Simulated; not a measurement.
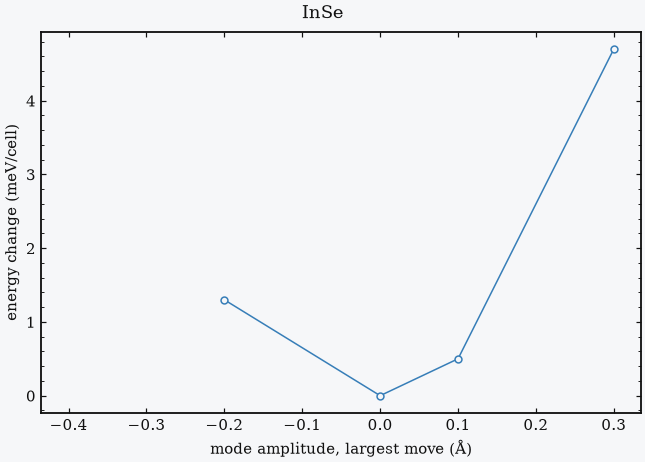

The plot gives the computed energy change against mode amplitude for InSe, space group P6_3/mmc (No. 194).

The given structure:
```
CELL_PARAMETERS angstrom
4.08963 0.00000 0.00000
-2.04481 3.54172 0.00000
0.00000 0.00000 18.40301
ATOMIC_POSITIONS crystal
In 0.33333 0.66667 0.17323
In 0.66667 0.33333 0.67323
In 0.33333 0.66667 0.32677
In 0.66667 0.33333 0.82677
Se 0.33333 0.66667 0.60417
Se 0.66667 0.33333 0.10417
Se 0.33333 0.66667 0.89583
Se 0.66667 0.33333 0.39583
```

Displacement pattern for amplitude 1 (x, y, z for each atom, in the order of the cell):
| atom | x | y | z |
| --- | --- | --- | --- |
| In1 | 0.00 | −1.00 | 0.00 |
| In2 | 0.00 | 1.00 | 0.00 |
| In3 | 0.00 | −1.00 | 0.00 |
| In4 | 0.00 | 1.00 | 0.00 |
| Se5 | 0.00 | 1.00 | 0.00 |
| Se6 | 0.00 | −1.00 | 0.00 |
| Se7 | 0.00 | 1.00 | 0.00 |
| Se8 | 0.00 | −1.00 | 0.00 |

Computed with an electronic-structure code: a normal mode of the cell frozen into a crystal at growing amplitude, by plane-wave density functional theory with PAW datasets, free energies less that of the undisturbed cell; scalar-relativistic. Level: PBE, no spin polarisation.

wave cutoff 420 eV; k mesh 12×12×2; occupations Gaussian; smearing width 0.05 eV; k shift (0, 0, 0) (mesh steps); start relaxed.

The point at mode amplitude −0.4 Å is left out of the plot. What does the calculation give there?

| mode amplitude, largest move (Å) | energy change (meV/cell) |
| --- | --- |
| −0.4 | 3.7 |

Time and hardware: 5 of the runs behind this (PBE single point; inputs of 8 atoms) took 34 to 83 s of wall time each (median 66 s), on 2 threads of Intel Xeon at 2.5 GHz (Skylake/Cascade Lake). Launch command: `dft run input.yaml --threads 2 --pin off --max-ram 5120MiB --backend cpu --events-out ev --progress --plain --runs-dir out`. The hosts were shared, so the times are rough. The program was a development build.
